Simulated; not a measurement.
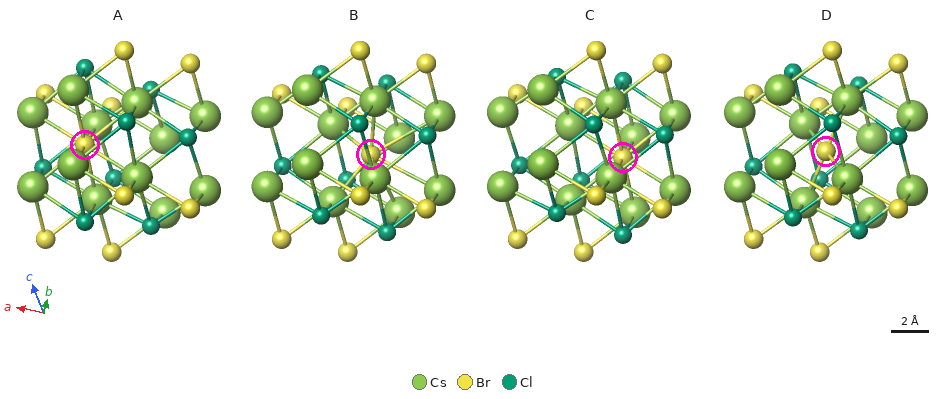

4 geometries from a converged minimum-energy path of a defect cell of composition Cs₈Br₃Cl₄ (cell charge +1) with a Br vacancy (15 atoms in the cell), shuffled. A ball-and-stick model of the atoms within 6.3 Å of the middle of the path, seen from a free direction. The moving atom is ringed, with any periodic copies. Bonds to atoms that aren't drawn are left out.

All numbers below come from DFT PBEsol, scalar-relativistic, plane waves, PAW. Run with plane-wave cutoff 420 eV; k-point mesh 4 × 4 × 4; Gaussian smearing 0.05 eV; 3 movable images; climbing image from the first iteration; force threshold 0.05 eV/Å; iteration limit 5.

### Which frame is the top of the path?

D. In order along the path, whose images run from 0 to 4: A (image 0, 0.00 eV), D (image 2, +0.94 eV), B (image 3, +0.49 eV), C (image 4, 0.00 eV). It is a vacancy jump: a nearby atom moves into the empty site and leaves its own site empty. A Br atom travels furthest, 4.16 Å from end to end, along −a, on a straight line. At the highest image its nearest neighbour (Cs) is 3.20 Å away, against 3.62 Å at the start, and the surrounding atoms stand up to 0.18 Å off the mean of their end positions.

Limits of the set-up: the periodic images lie only 8.3 Å apart, so the values are limited by the cell's size; the cell is charged, on a uniform background, and energies carry no finite-size correction.

Cost: 16 min on 4 threads of Intel(R) Xeon(R) Processor @ 2.50GHz (Skylake/Cascade Lake) (shared host), peak memory 4.6 GiB.
